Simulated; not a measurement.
Given this structure:

```cif
data_structure
_symmetry_space_group_name_H-M 'C m c m'
_symmetry_Int_Tables_number 63
_cell_length_a 6.1266
_cell_length_b 6.1627
_cell_length_c 6.1269
_cell_angle_alpha 90.000
_cell_angle_beta 90.000
_cell_angle_gamma 90.000
_cell_volume 231.33
loop_
_atom_site_label
_atom_site_type_symbol
_atom_site_symmetry_multiplicity
_atom_site_Wyckoff_symbol
_atom_site_fract_x
_atom_site_fract_y
_atom_site_fract_z
_atom_site_occupancy
In1 In 4 c 0.50000 0.22059 0.25000 1
Sb1 Sb 4 c 0.50000 0.72280 0.25000 1
```

What would you see if this were drawn?

Answer. The formula is InSb. The structure has Cmcm (No. 63) symmetry and a base-centred orthorhombic lattice. Content of the cell: 4 In, 4 Sb (Z = 4). Each In atom has six Sb in a distorted octahedral arrangement at 3.06 to 3.09 Å around it. The Sb atoms are each bonded to six In in a distorted octahedral arrangement at 3.06 to 3.09 Å. The bonds build a three-dimensional framework.

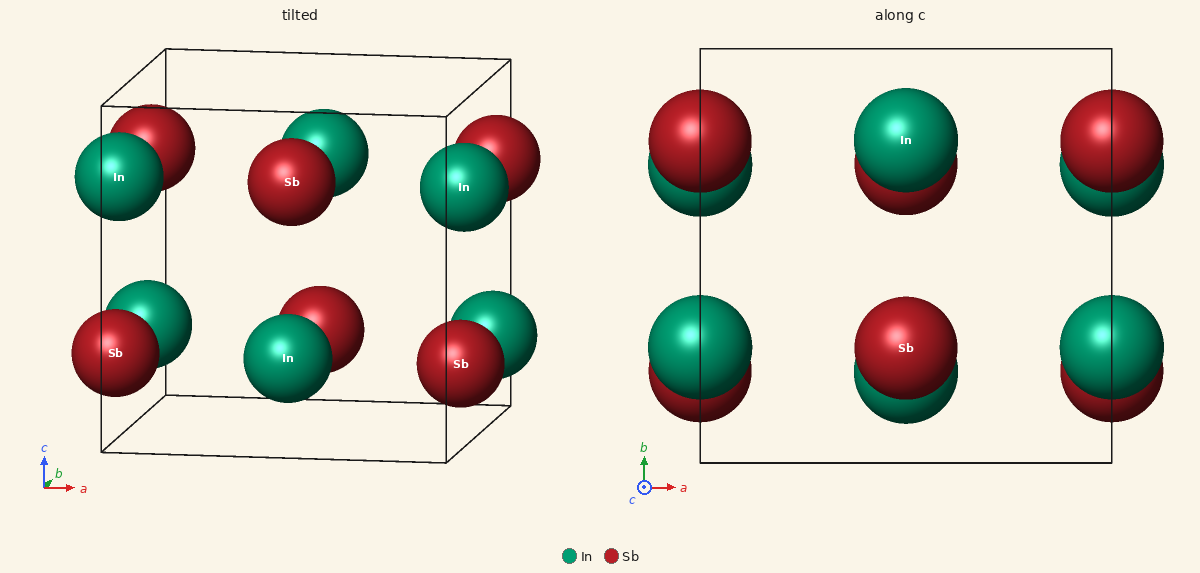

View slightly off an axis and along the c axis, drawn as a spheres-only model. The outline marks the conventional unit cell.

The structure was taken from a structure listed in the Materials Project. Earlier steps of the study may have refined or changed the cell and positions. It was the input of a calculation with the program.

Timing: the r2SCAN single point behind this (4 atoms in its input) needed 14 s on one thread of Intel Xeon Platinum 8375C (Ice Lake), with a peak memory of 0.64 GiB. The command was `dft run input.yaml --threads 1 --pin off --max-ram 2560MiB --backend cpu --events-out ev --progress --plain --runs-dir out`. The host was shared, and the program was a development build.
